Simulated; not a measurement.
**What a change does: single-point calculation on SiC**

System: SiC (F-43m, 32 atoms in the cell).
Method of run A: DFT, PBEsol, dispersion d3bjatm, plane waves, PAW, no spin polarisation.

The structure derives from a Materials Project entry. Text and figures count atoms from 1; the logs count them from 0 in places.

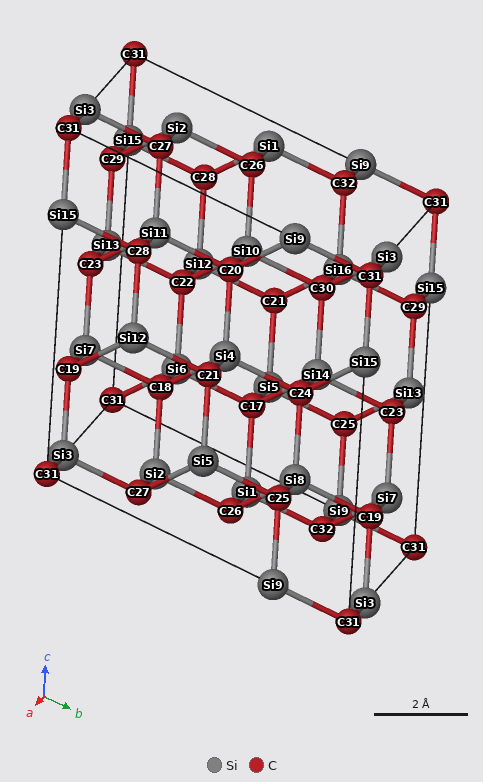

Figure 1. The input geometry (ball-and-stick view of the cell of the calculation, seen slightly off an axis; atoms are numbered from 1 in the order of the input). An atom can appear more than once, as a periodic image. Near neighbours in the periodic cell (some may lie outside the picture): Si has 4 C at 1.89 Å; C has 4 Si at 1.89 Å.

Input, run A:
```yaml
crystal:
  lattice:
    - [4.3567947568, 4.3567947568, -4.3567947568]
    - [-4.3567947568, -4.3567947568, -4.3567947568]
    - [-4.3567947568, 4.3567947568, 4.3567947568]
  atoms:
    - { symbol: Si, position: [0.25, 0.5, 0.0] }
    - { symbol: Si, position: [0.5, 0.25, 0.0] }
    - { symbol: Si, position: [0.75, 0.0, 0.0] }
    - { symbol: Si, position: [0.75, 0.5, 0.5] }
    - { symbol: Si, position: [0.0, 0.5, 0.25] }
    - { symbol: Si, position: [0.25, 0.25, 0.25] }
    - { symbol: Si, position: [0.5, 0.0, 0.25] }
    - { symbol: Si, position: [0.75, 0.75, 0.25] }
    - { symbol: Si, position: [0.0, 0.75, 0.0] }
    - { symbol: Si, position: [0.5, 0.5, 0.75] }
    - { symbol: Si, position: [0.75, 0.25, 0.75] }
    - { symbol: Si, position: [0.0, 0.25, 0.5] }
    - { symbol: Si, position: [0.25, 0.0, 0.5] }
    - { symbol: Si, position: [0.5, 0.75, 0.5] }
    - { symbol: Si, position: [0.0, 0.0, 0.75] }
    - { symbol: Si, position: [0.25, 0.75, 0.75] }
    - { symbol: C, position: [0.25, 0.5, 0.25] }
    - { symbol: C, position: [0.5, 0.25, 0.25] }
    - { symbol: C, position: [0.75, 0.0, 0.25] }
    - { symbol: C, position: [0.75, 0.5, 0.75] }
    - { symbol: C, position: [0.0, 0.5, 0.5] }
    - { symbol: C, position: [0.25, 0.25, 0.5] }
    - { symbol: C, position: [0.5, 0.0, 0.5] }
    - { symbol: C, position: [0.75, 0.75, 0.5] }
    - { symbol: C, position: [0.0, 0.75, 0.25] }
    - { symbol: C, position: [0.5, 0.5, 0.0] }
    - { symbol: C, position: [0.75, 0.25, 0.0] }
    - { symbol: C, position: [0.0, 0.25, 0.75] }
    - { symbol: C, position: [0.25, 1.0, 0.75] }
    - { symbol: C, position: [0.5, 0.75, 0.75] }
    - { symbol: C, position: [0.0, 0.0, 0.0] }
    - { symbol: C, position: [0.25, 0.75, 0.0] }
basis:
  ecutwfc: 420
  xc_grid: 2
kpoints:
  mp_grid: { grid: [2, 2, 2], shift: [0.5, 0.5, 0.5] }
hamiltonian:
  xc: pbesol
  dispersion: d3bjatm
scf:
  occupations: { method: gaussian, width: 0.02 }
  n_extra_bands: 4
output:
  forces: true
  eigenvalues: true
  stress: true
```

Launched with:
```bash
dft run input.yaml --threads 8 --pin off --max-ram 16384MiB --backend cpu --events-out ev --progress --plain --runs-dir out
```

Hardware: 8 threads of INTEL XEON PLATINUM @ 2.30GHz (Emerald Rapids), 24 GiB of memory available, shared host.

Output, shortened to warnings, some set-up lines, iterations and results (run A):
```
Basis set: ecut = 420 eV, 6531 PW (Γ), exchange–correlation on 108×108×108 points (8 copies of the dense FFT grid, shifted against one another)
Symmetry: 384 space group operations
k-points: 2 of 8 (time reversal used)
Initial density: superposition of atomic densities (neutral atoms: chi_scale 0, normalization atom), corrected by the library's trained network
[...]
SCF iter   1: F=—  HF=-13906.504622 eV  |F-HF|=—  |Δ(HF+E_count)|=         —  Δρ=7.88e-3  dr2=2.48e-1  ethr=1.77e-3  ⟨swp⟩=6.5  Hψ=688  notcnv=0
SCF iter   2: F=—  HF=-13906.434068 eV  |F-HF|=—  |Δ(HF+E_count)|=   7.06e-2  Δρ=2.47e-3  dr2=2.44e-2  ethr=1.94e-4  ⟨swp⟩=2.5  Hψ=281  notcnv=0
SCF iter   3: F=—  HF=-13906.428566 eV  |F-HF|=—  |Δ(HF+E_count)|=   5.50e-3  Δρ=7.92e-4  dr2=1.81e-3  ethr=1.90e-5  ⟨swp⟩=2.0  Hψ=235  notcnv=0
SCF iter   4: F=—  HF=-13906.428585 eV  |F-HF|=—  |Δ(HF+E_count)|=   1.84e-5  Δρ=9.33e-5  dr2=1.54e-5  ethr=1.41e-6  ⟨swp⟩=2.5  Hψ=268  notcnv=0
SCF iter   5: F=—  HF=-13906.428551 eV  |F-HF|=—  |Δ(HF+E_count)|=   3.31e-5  Δρ=1.48e-5  dr2=6.07e-7  ethr=1.21e-8  ⟨swp⟩=3.0  Hψ=264  notcnv=0
SCF iter   6: F=-13906.428552 eV  HF=-13906.428552 eV  |F-HF|=3.93e-10  |Δ(HF+E_count)|=   2.87e-7  Δρ=1.21e-6  dr2=5.45e-9  ethr=7.81e-11  ⟨swp⟩=7.5  Hψ=688  notcnv=0
SCF 1 converged in 6 iterations: F = -13906.428552 eV  dr2 = 5.45e-9
SCF converged after 6 iterations
Free energy (F): -13906.428552 eV
Harris-Foulkes:  -13906.428552 eV  (|F-HF|=3.93e-10)
Internal energy: -13906.428552 eV  (E = F + TS)
E sigma→0 (E₀):  -13906.428552 eV
Fermi energy:    10.113061 eV
--- Per-component energies (eV) ---
  E_band       = 450.422646
  E_kinetic    = 2165.011546
  E_local      = -1660.179625  (includes V_loc(G=0)·N_el)
  E_nonlocal   = 831.788805
  E_hartree    = 504.633698
  E_xc         = -1674.014739
  E_vxc        = -1746.495170  (∫ρ·V_xc dr)
  E_paw        = -9509.542622  (= ΣΔE_a)
  E_vpaw       = -148.968716  (= ΣTr[D̂ρ^β])
  E_aug_tail   = 0.000179  (compensation charges beyond the density's cutoff)
  E_ewald      = -4557.800981
  E_disp       = -7.167391  (pairwise vdW)
  E_core_change = 0.842579  (= ΣΔE_core)
  E_smearing   = -0.000000  (= −TS)
  E_closure    = -0.000000  (closes the sum)
  Σ components = -13906.428552   (vs F -13906.428552, Δ=0.00e0)
--- Forces (eV/Å), atoms counted from 1 ---
  atom   1  Si    -0.00000000    -0.00000000    -0.00000000
  atom   2  Si    -0.00000000     0.00000000    -0.00000000
  atom   3  Si    -0.00000000    -0.00000000     0.00000000
  atom   4  Si    -0.00000000     0.00000000    -0.00000000
  atom   5  Si    -0.00000000    -0.00000000     0.00000000
  atom   6  Si    -0.00000000     0.00000000    -0.00000000
  atom   7  Si    -0.00000000    -0.00000000     0.00000000
  atom   8  Si    -0.00000000     0.00000000    -0.00000000
  atom   9  Si    -0.00000000    -0.00000000     0.00000000
  atom  10  Si    -0.00000000    -0.00000000    -0.00000000
  atom  11  Si    -0.00000000    -0.00000000    -0.00000000
  atom  12  Si    -0.00000000     0.00000000    -0.00000000
  atom  13  Si    -0.00000000    -0.00000000    -0.00000000
  atom  14  Si    -0.00000000    -0.00000000    -0.00000000
  atom  15  Si    -0.00000000     0.00000000    -0.00000000
  atom  16  Si    -0.00000000    -0.00000000     0.00000000
  atom  17  C      0.00000000    -0.00000000    -0.00000000
  atom  18  C      0.00000000    -0.00000000    -0.00000000
  atom  19  C      0.00000000    -0.00000000     0.00000000
  atom  20  C      0.00000000    -0.00000000    -0.00000000
  atom  21  C      0.00000000    -0.00000000     0.00000000
  atom  22  C      0.00000000    -0.00000000    -0.00000000
  atom  23  C      0.00000000    -0.00000000     0.00000000
  atom  24  C      0.00000000    -0.00000000    -0.00000000
  atom  25  C     -0.00000000    -0.00000000    -0.00000000
  atom  26  C      0.00000000    -0.00000000    -0.00000000
  atom  27  C      0.00000000    -0.00000000     0.00000000
  atom  28  C      0.00000000    -0.00000000    -0.00000000
  atom  29  C      0.00000000    -0.00000000    -0.00000000
[...]
```

The input of run B differs as follows (lines with − go, lines with + come):
```diff
-  dispersion: d3bjatm
-  n_extra_bands: 4
+  write_density: true
+  write_potential: true
+  elf: true
+  volumetric_format: npy
```

How does run B compare with run A?

The total energies belong to different models, so their difference says nothing on which is more stable or more accurate. The pressure goes from −3.23 to 0.02 GPa. The dispersion correction adds attraction between all atoms, which pulls the cell inwards and lowers the pressure. The number of SCF iterations is the same.

Output, shortened to warnings, some set-up lines, iterations and results (run B):
```
Basis set: ecut = 420 eV, 6531 PW (Γ), exchange–correlation on 108×108×108 points (8 copies of the dense FFT grid, shifted against one another)
Symmetry: 384 space group operations
k-points: 2 of 8 (time reversal used)
Initial density: superposition of atomic densities (neutral atoms: chi_scale 0, normalization atom), corrected by the library's trained network
[...]
SCF iter   1: F=—  HF=-13899.336456 eV  |F-HF|=—  |Δ(HF+E_count)|=         —  Δρ=7.86e-3  dr2=2.46e-1  ethr=1.77e-3  ⟨swp⟩=6.0  Hψ=867  notcnv=0  defer=12
SCF iter   2: F=—  HF=-13899.265538 eV  |F-HF|=—  |Δ(HF+E_count)|=   7.09e-2  Δρ=2.23e-3  dr2=1.94e-2  ethr=1.92e-4  ⟨swp⟩=2.5  Hψ=336  notcnv=0  defer=43
SCF iter   3: F=—  HF=-13899.261170 eV  |F-HF|=—  |Δ(HF+E_count)|=   4.37e-3  Δρ=7.64e-4  dr2=1.67e-3  ethr=1.52e-5  ⟨swp⟩=3.0  Hψ=276  notcnv=0  defer=44
SCF iter   4: F=—  HF=-13899.261204 eV  |F-HF|=—  |Δ(HF+E_count)|=   3.37e-5  Δρ=7.94e-5  dr2=1.07e-5  ethr=1.30e-6  ⟨swp⟩=2.0  Hψ=276  notcnv=0  defer=44
SCF iter   5: F=—  HF=-13899.261160 eV  |F-HF|=—  |Δ(HF+E_count)|=   4.36e-5  Δρ=1.39e-5  dr2=5.68e-7  ethr=8.37e-9  ⟨swp⟩=2.5  Hψ=288  notcnv=0  defer=44
SCF iter   6: F=-13899.261161 eV  HF=-13899.261161 eV  |F-HF|=6.22e-10  |Δ(HF+E_count)|=   2.72e-7  Δρ=1.39e-6  dr2=4.81e-9  ethr=7.81e-11  ⟨swp⟩=15.5  Hψ=1390  notcnv=0
SCF 1 converged in 6 iterations: F = -13899.261161 eV  dr2 = 4.81e-9
SCF converged after 6 iterations
Free energy (F): -13899.261161 eV
Harris-Foulkes:  -13899.261161 eV  (|F-HF|=6.22e-10)
Internal energy: -13899.261161 eV  (E = F + TS)
E sigma→0 (E₀):  -13899.261161 eV
Fermi energy:    10.113061 eV
--- Per-component energies (eV) ---
  E_band       = 450.422705
  E_kinetic    = 2165.011690
  E_local      = -1660.180077  (includes V_loc(G=0)·N_el)
  E_nonlocal   = 831.789111
  E_hartree    = 504.633789
  E_xc         = -1674.014765
  E_vxc        = -1746.495193  (∫ρ·V_xc dr)
  E_paw        = -9509.542685  (= ΣΔE_a)
  E_vpaw       = -148.968698  (= ΣTr[D̂ρ^β])
  E_aug_tail   = 0.000179  (compensation charges beyond the density's cutoff)
  E_ewald      = -4557.800981
  E_core_change = 0.842579  (= ΣΔE_core)
  E_smearing   = -0.000000  (= −TS)
  E_closure    = -0.000000  (closes the sum)
  Σ components = -13899.261161   (vs F -13899.261161, Δ=0.00e0)
--- Forces (eV/Å), atoms counted from 1 ---
  atom   1  Si     0.00000000     0.00000000    -0.00000000
  atom   2  Si     0.00000000    -0.00000000     0.00000000
  atom   3  Si     0.00000000    -0.00000000    -0.00000000
  atom   4  Si     0.00000000    -0.00000000    -0.00000000
  atom   5  Si     0.00000000     0.00000000    -0.00000000
  atom   6  Si     0.00000000     0.00000000    -0.00000000
  atom   7  Si     0.00000000    -0.00000000    -0.00000000
  atom   8  Si     0.00000000    -0.00000000    -0.00000000
  atom   9  Si     0.00000000     0.00000000    -0.00000000
  atom  10  Si     0.00000000    -0.00000000     0.00000000
  atom  11  Si     0.00000000    -0.00000000    -0.00000000
  atom  12  Si     0.00000000     0.00000000    -0.00000000
  atom  13  Si     0.00000000     0.00000000    -0.00000000
  atom  14  Si     0.00000000     0.00000000    -0.00000000
  atom  15  Si     0.00000000     0.00000000    -0.00000000
  atom  16  Si     0.00000000     0.00000000    -0.00000000
  atom  17  C     -0.00000000    -0.00000000    -0.00000000
  atom  18  C      0.00000000    -0.00000000    -0.00000000
  atom  19  C      0.00000000    -0.00000000    -0.00000000
  atom  20  C      0.00000000    -0.00000000    -0.00000000
  atom  21  C      0.00000000     0.00000000    -0.00000000
  atom  22  C     -0.00000000    -0.00000000    -0.00000000
  atom  23  C      0.00000000     0.00000000    -0.00000000
  atom  24  C      0.00000000     0.00000000    -0.00000000
  atom  25  C      0.00000000     0.00000000     0.00000000
  atom  26  C     -0.00000000    -0.00000000    -0.00000000
  atom  27  C      0.00000000    -0.00000000    -0.00000000
  atom  28  C      0.00000000    -0.00000000     0.00000000
  atom  29  C     -0.00000000    -0.00000000    -0.00000000
  atom  30  C     -0.00000000     0.00000000     0.00000000
[...]
```

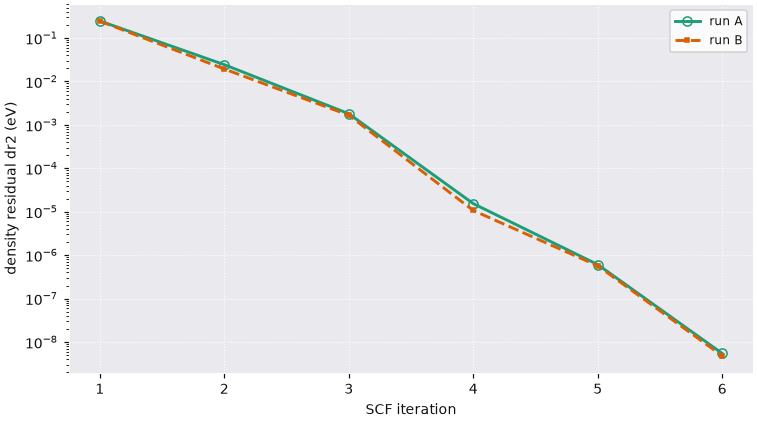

Figure 2. Convergence of the two runs: density residual dr2 against the SCF iteration. Run A takes 6 iterations in all, and run B takes 6.

The two runs side by side:

| quantity | run A | run B |
| --- | --- | --- |
| outcome | converged | converged |
| free energy per atom (eV) | −434.5759 | −434.3519 |
| gap on the mesh (eV) | 2.58 | 2.58 |
| pressure (GPa) | −3.23 | 0.02 |
| largest force (eV/Å) | 0.000 | 0.000 |
| SCF iterations | 6 | 6 |
| irreducible k-points | 2 | 2 |
| plane waves at Γ | 6531 | 6531 |
| wall time (shared host) | 0.8 s | 0.96 s |
